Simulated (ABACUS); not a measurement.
# PtS (P4_2/mmc) in ABACUS: reference runs

Reference runs on PtS: the cell as given and a disturbed copy.

Program: ABACUS 3.10.1. These are calculated values, not measurements. Logs are shortened: lines on timing, memory, paths and dates and some standing lists are left out, and cuts for length are marked.

## (1) Starting point

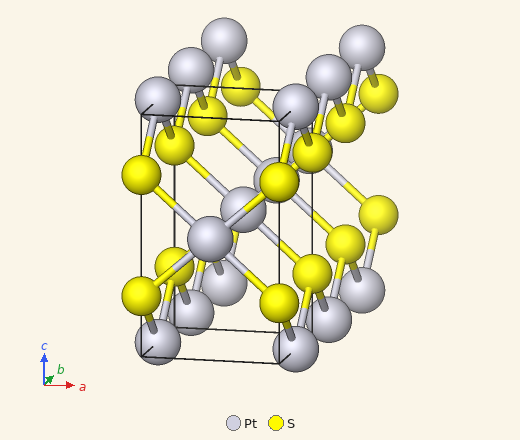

The structure, seen slightly off an axis (platinum light grey, sulfur yellow).

The cell comes from a database or a generator and needn't be the stable form of this composition.

## (2) Single point, PBE

File INPUT:

```
INPUT_PARAMETERS
suffix              PtS
calculation         scf
basis_type          pw
pseudo_dir          ./
symmetry            1
dft_functional      pbe
ecutwfc             84
pseudo_rcut         10
nspin               1
nbands              29
ks_solver           dav
smearing_method     fd
smearing_sigma      0.00367493
scf_thr             1e-08
scf_nmax            100
mixing_type         broyden
mixing_beta         0.7
cal_force           1
cal_stress          1
kpar                4
```

File STRU:

```
ATOMIC_SPECIES
Pt 195.0840 Pt.upf
S 32.0600 S.upf

LATTICE_CONSTANT
1.8897261246

LATTICE_VECTORS
3.4944617300 0.0000000000 0.0000000000
0.0000000000 3.4944617300 0.0000000000
0.0000000000 0.0000000000 6.1162938900

ATOMIC_POSITIONS
Direct

Pt
0.0
2
0.0000000000 0.5000000000 0.0000000000 1 1 1
0.5000000000 0.0000000000 0.5000000000 1 1 1

S
0.0
2
0.0000000000 0.0000000000 0.2500000000 1 1 1
0.0000000000 0.0000000000 0.7500000000 1 1 1
```

File KPT:

```
K_POINTS
0
Gamma
8 8 5 0 0 0
```

Potentials or basis: PseudoDojo NC SR 0.4.1 PBE standard, plane waves.

Command:

```sh
> OMP_NUM_THREADS=1 mpirun -np 4 abacus > log
```

running log:

```text
ABACUS v3.10.1

               Atomic-orbital Based Ab-initio Computation at UStc

 ------------------------------------------------------------------------------------

 READING GENERAL INFORMATION
                           global_out_dir = OUT.PtS/
                           global_in_card = INPUT
                               pseudo_dir = ./
                              orbital_dir =
                                    DSIZE = 4
                                    GSIZE = 1

 READING UNITCELL INFORMATION
                                    ntype = 2
                  lattice constant (Bohr) = 1.88973
              lattice constant (Angstrom) = 1

 READING ATOM TYPE 1
                               atom label = Pt
                      L=0, number of zeta = 1
                      L=1, number of zeta = 1
                      L=2, number of zeta = 1
             number of atom for this type = 2

 READING ATOM TYPE 2
                               atom label = S
                      L=0, number of zeta = 1
                      L=1, number of zeta = 1
                      L=2, number of zeta = 1
             number of atom for this type = 2

                        TOTAL ATOM NUMBER = 4
DIRECT COORDINATES
    atom                   x                   y                   z     mag                  vx                  vy                  vz
taud_Pt1            0.0000000000        0.5000000000        0.0000000000  0.0000        0.0000000000        0.0000000000        0.0000000000
taud_Pt2            0.5000000000        0.0000000000        0.5000000000  0.0000        0.0000000000        0.0000000000        0.0000000000
taud_S1            0.0000000000        0.0000000000        0.2500000000  0.0000        0.0000000000        0.0000000000        0.0000000000
taud_S2            0.0000000000        0.0000000000        0.7500000000  0.0000        0.0000000000        0.0000000000        0.0000000000

                          Volume (Bohr^3) = 504.017
                             Volume (A^3) = 74.6876

 Lattice vectors: (Cartesian coordinate: in unit of a_0)
             +3.49446                  +0                  +0
                   +0            +3.49446                  +0
                   +0                  +0            +6.11629
 Reciprocal vectors: (Cartesian coordinate: in unit of 2 pi/a_0)
            +0.286167                  -0                  +0
                   -0           +0.286167                  -0
                   +0                  -0           +0.163498
 The esolver type has been set to : ksdft_pw

                PAO radial cut off (Bohr) = 10

 Read in pseudopotential file is Pt.upf
                     pseudopotential type = NC
          exchange-correlation functional = PBE
                 nonlocal core correction = 1
                        valence electrons = 18
                                     lmax = 3
                           number of zeta = 4
                     number of projectors = 8
                           L of projector = 0
                           L of projector = 0
                           L of projector = 1
                           L of projector = 1
                           L of projector = 2
                           L of projector = 2
                           L of projector = 3
                           L of projector = 3
                PAO radial cut off (Bohr) = 10

 Read in pseudopotential file is S.upf
                     pseudopotential type = NC
          exchange-correlation functional = PBE
                 nonlocal core correction = 1
                        valence electrons = 6
                                     lmax = 2
                           number of zeta = 2
                     number of projectors = 6
                           L of projector = 0
                           L of projector = 0
                           L of projector = 1
                           L of projector = 1
                           L of projector = 2
                           L of projector = 2
     initial pseudo atomic orbital number = 28

 SETUP THE ELECTRONS NUMBER
            electron number of element Pt = 18
      total electron number of element Pt = 36
             electron number of element S = 6
       total electron number of element S = 12
            AUTOSET number of electrons:  = 48
                           occupied bands = 24
                                   NBANDS = 29
                                   NLOCAL = 36

%%%%%%%%%%%%%%%%%%%%%%%%%%%%%%%%%%%%%%%%%%%%%%%%%%%%%%%%%%%%%%%%%%%%%%%%%%%%%%%%%%%%%%%%%%%%%%%%%%%%%%%%%%
 Warning: the number of valence electrons in pseudopotential > 10 for Pt: [Xe] 4f14 5d9 6s1
 Pseudopotentials with additional electrons can yield (more) accurate outcomes, but may be less efficient.
 If you're confident that your chosen pseudopotential is appropriate, you can safely ignore this warning.
%%%%%%%%%%%%%%%%%%%%%%%%%%%%%%%%%%%%%%%%%%%%%%%%%%%%%%%%%%%%%%%%%%%%%%%%%%%%%%%%%%%%%%%%%%%%%%%%%%%%%%%%%%

 SETUP THE PLANE WAVE BASIS
 energy cutoff for charge/potential (unit:Ry) = 336
[... 72 lines left out ...]
                                    ibrav = 5
                       right hand lattice = 1
(for k-lattice: )
                             BRAVAIS TYPE = 5
                     BRAVAIS LATTICE NAME = 05. Tetrogonal P (simple)
                                    ibrav = 5
                       right hand lattice = 1
                        ROTATION MATRICES = 16
                               nkstot_ibz = 45
K-POINTS REDUCTION ACCORDING TO SYMMETRY
     IBZ    DIRECT_X    DIRECT_Y    DIRECT_Z  WEIGHT  ibz2bz
       1  0.00000000  0.00000000  0.00000000  0.0031       0
       2  0.12500000  0.00000000  0.00000000  0.0125       1
       3  0.25000000  0.00000000  0.00000000  0.0125       2
       4  0.37500000  0.00000000  0.00000000  0.0125       3
       5  0.50000000  0.00000000  0.00000000  0.0063       4
       6  0.12500000  0.12500000  0.00000000  0.0125       9
[... 22 lines left out ...]
      29  0.50000000  0.37500000  0.20000000  0.0250      92
      30  0.50000000  0.50000000  0.20000000  0.0063     100
[... 15 further k points ...]

                               nkstot now = 45
[... K-POINTS DIRECT COORDINATES: 45 rows ...]

           k-point number in this process = 12
       minimum distributed K point number = 11
[... stars of the k points ...]

[... K-POINTS CARTESIAN COORDINATES: 12 rows ...]

[... K-POINTS DIRECT COORDINATES: 12 rows ...]

 SETUP PLANE WAVES FOR WAVE FUNCTIONS
     energy cutoff for wavefunc (unit:Ry) = 84
              fft grid for wave functions = [ 40, 40, 72 ]
                    number of plane waves = 7711
                         number of sticks = 325

 PARALLEL PW FOR WAVE FUNCTIONS
     PROC   COLUMNS(POT)             PW
        1            325           7711
 --------------- sum -------------------
        1            325           7711

 SETUP NONLOCAL PSEUDOPOTENTIALS IN PLANE WAVE BASIS
 Pt non-local projectors:
 projector 1 L=0
 projector 2 L=0
 projector 3 L=1
 projector 4 L=1
 projector 5 L=2
 projector 6 L=2
 projector 7 L=3
 projector 8 L=3
 S non-local projectors:
 projector 1 L=0
 projector 2 L=0
 projector 3 L=1
 projector 4 L=1
 projector 5 L=2
 projector 6 L=2
      TOTAL NUMBER OF NONLOCAL PROJECTORS = 100

 Init Non-Local PseudoPotential table :
 Init Non-Local-Pseudopotential done.

                                     npwx = 6597

 Make real space PAO into reciprocal space.
       max mesh points in Pseudopotential = 1001
     dq(describe PAO in reciprocal space) = 0.01
                                    max q = 1104

 number of pseudo atomic orbitals for Pt is 4
WARNING: norm of atomic wavefunction # 3 of atomic type Pt is 0.999998, renormalized
WARNING: norm of atomic wavefunction # 4 of atomic type Pt is 0.999941, renormalized

 number of pseudo atomic orbitals for S is 2
WARNING: norm of atomic wavefunction # 2 of atomic type S is 0.999996, renormalized

 -------------------------------------------
 SELF-CONSISTENT
 -------------------------------------------
                                 init_chg = atomic

 PW ALGORITHM --------------- ION=   1  ELEC=   1--------------------------------

 Notice: Threshold on eigenvalues was too large.
 hsover_error=0.48 > DRHO=0.302098
 Origin diag ethr = 0.01
 New diag ethr = 0.000629371

 Density error is 0.293079056412
                          Error Threshold = 0.000629370801322
----------------------------------------------------------
     Energy           Rydberg                 eV
----------------------------------------------------------
 E_KohnSham     -566.5243230569      -7707.9588491670
 E_Harris       -575.0311039089      -7823.6995403912
 E_Fermi        0.9757041071         13.2751354188
----------------------------------------------------------
[... 75 lines left out ...]
 Density error is 1.28790844843e-10
                          Error Threshold = 2.23032726345e-11
----------------------------------------------------------
     Energy           Rydberg                 eV
----------------------------------------------------------
 E_KohnSham     -566.6423827275      -7709.5651333912
 E_KS(sigma->0) -566.6423776544      -7709.5650643671
 E_Harris       -566.6424180540      -7709.5656140321
 E_band         -42.8979887015       -583.6570790797
 E_one_elec     -226.3109997274      -3079.1191163689
 E_Hartree      131.9461073516       1795.2188889012
 E_xc           -107.9037686543      -1468.1060893716
 E_Ewald        -364.3737115511      -4957.5586785036
 E_entropy(-TS) -0.0000101464        -0.0001380482
 E_descf        0.0000000000         0.0000000000
 E_exx          0.0000000000         0.0000000000
 E_Fermi        0.9259055292         12.5975910063
----------------------------------------------------------

 charge density convergence is achieved
 final etot is -7709.5651334 eV
 EFERMI = 12.597591006 eV

 STATE ENERGY(eV) AND OCCUPATIONS    NSPIN == 1
 1/12 kpoint (Cartesian) = 0.0000 0.0000 0.0000 (6581 pws)
       1       -85.9230     0.00625000
       2       -85.9229     0.00625000
       3       -40.3907     0.00625000
       4       -40.3907     0.00625000
       5       -40.3068     0.00625000
       6       -40.2972     0.00625000
[... 176 lines left out ...]
      28        17.9697    5.44755e-49
      29        18.7509    8.93420e-56

[... levels at 6 further k points ...]

------------------------------------------------------------------------------------------
 TOTAL-FORCE (eV/Angstrom)
------------------------------------------------------------------------------------------
                       Pt1         0.0000000000         0.0000000000         0.0000000000
                       Pt2         0.0000000000         0.0000000000         0.0000000000
                        S1         0.0000000000         0.0000000000         0.0000000000
                        S2         0.0000000000         0.0000000000         0.0000000000
------------------------------------------------------------------------------------------

----------------------------------------------------------------
 TOTAL-STRESS (KBAR)
----------------------------------------------------------------
        24.9233386716        -0.0000000000         0.0000000000
         0.0000000000        24.9233386716         0.0000000000
         0.0000000000         0.0000000000        22.1122293443
----------------------------------------------------------------
 TOTAL-PRESSURE: 23.986302 KBAR

 --------------------------------------------
 !FINAL_ETOT_IS -7709.5651333911873735 eV
 --------------------------------------------
```

Wall time 23 s (4 MPI ranks of AMD EPYC 9R45 (Zen 5), shared host); peak memory 0.72 GiB.

Results:

```
Free energy            : -7709.5651 eV
Pressure               : 2.4 GPa
Band gap on the k mesh : 0.46 eV, direct
```

Stress tensor (GPa, compression positive):
```
2.49 0.00 0.00
0.00 2.49 0.00
0.00 0.00 2.21
```

Levels at points of the mesh, in eV from the valence-band top:
| k point | band 21 | band 22 | band 23 | band 24 | band 25 | band 26 | band 27 | band 28 |
| --- | --- | --- | --- | --- | --- | --- | --- | --- |
| (0.00, 0.00, 0.00) | -2.09 | -1.86 | -1.79 | -1.45 | 3.43 | 3.43 | 3.64 | 5.27 |
| (0.50, 0.00, 0.00) | -2.06 | -0.92 | -0.43 | -0.33 | 1.41 | 2.65 | 2.80 | 5.03 |
| (0.50, 0.50, 0.00) | -2.27 | -1.86 | 0.00 | 0.00 | 0.46 | 1.38 | 4.24 | 5.86 |

Caveat: spin-orbit coupling is left out, which moves the levels of the heavy elements; an odd mesh through Γ misses points on the zone boundary, where band edges often lie.

(Part 1 of 2 ends here.)
